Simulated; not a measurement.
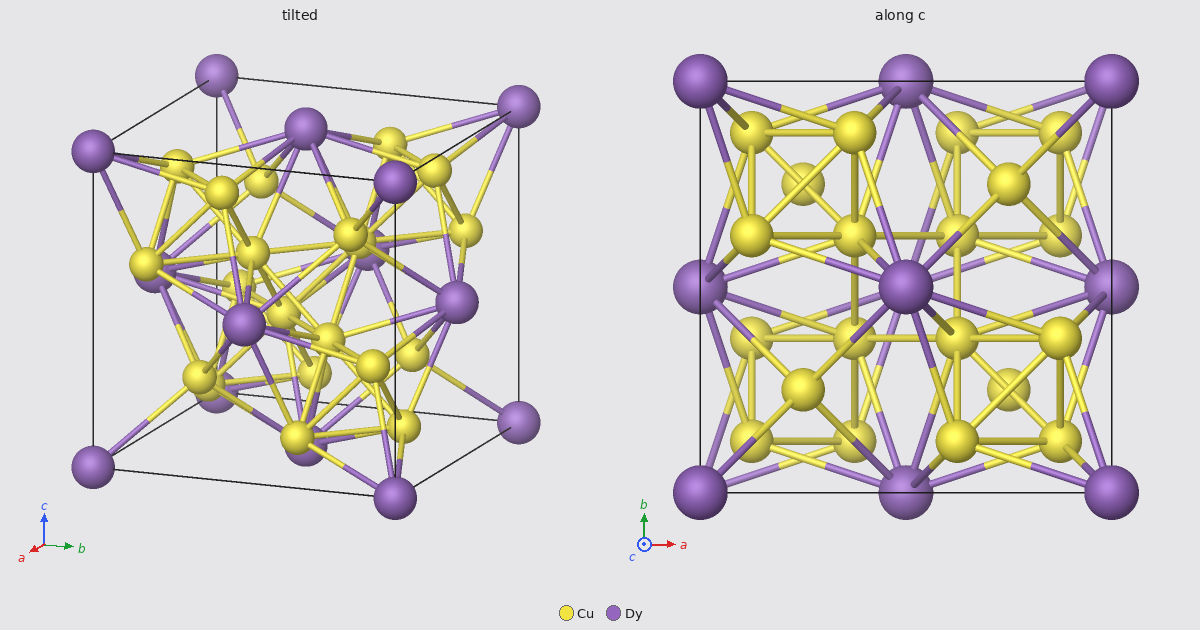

View slightly off an axis and along the c axis, drawn as a ball-and-stick model. The parallelepiped is the conventional unit cell.

**What ratio of elements does the structure have?**

DyCu5. The cell holds 4 Dy, 20 Cu, counting shared atoms by their share.

**State the lattice type.**

Face-centred cubic.

**Describe the bonded network.**

The bonds build a three-dimensional framework.

The model is a structure as deposited in the Crystallography Open Database, scaled to 99.6 % of the listed volume; its atoms and cell weren't optimised. The program was used for an electronic-structure calculation on it.

Timing: the run behind this (6 atoms in its input) took 3 min (wall time) on one thread (processor not recorded). The program was a development build.
